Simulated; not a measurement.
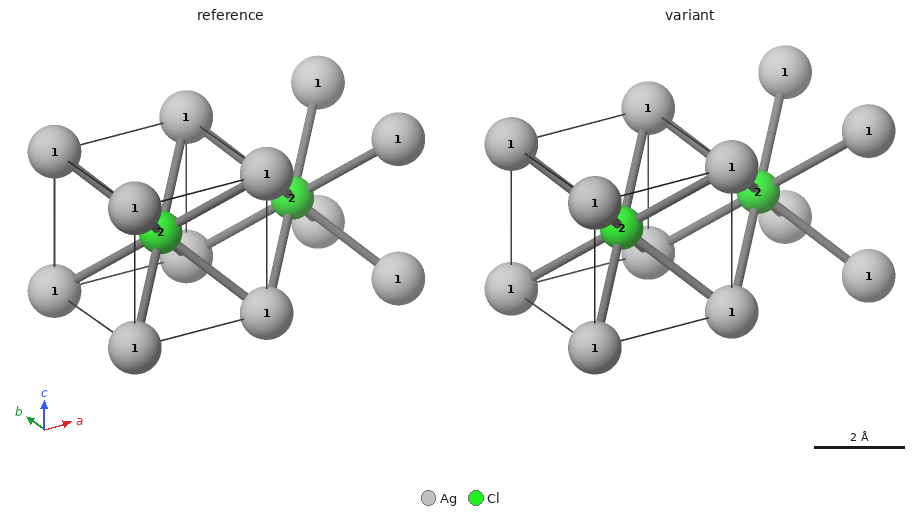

Left: a symmetric starting cell of AgCl. Right: the same structure after one change, at the same scale. The picture is a ball-and-stick view of the cell of the calculation, repeated 2 × 1 × 1 with one cell outlined, seen from a free direction.

Level of theory: DFT PBE, scalar-relativistic, plane waves, PAW. Set-up: plane-wave cutoff 420 eV; k-point mesh 10 × 10 × 10; occupations gaussian; smearing width 0.05 eV; no spin polarisation.

### What distinguishes the right structure from the left one?

All lengths are scaled by +3.9 % (volume +12.1 %), the atoms keeping their fractional coordinates. No relaxation follows. The starting cell wasn't computed here and needn't be at equilibrium, so the pressure needn't be due to the change alone.

### And its effect?

The pressure is −4.0 GPa (not all of it need come from the change, since the unchanged cell can be under pressure at this level too). All forces vanish by symmetry. Some distances before and after: Ag–Cl 2.974 → 3.089 Å. The space group stays Pm-3m (No. 221).

The PBE single point behind this (2 atoms in its input) took 1.7 s of wall time on one thread (processor not recorded). The program was a development build.
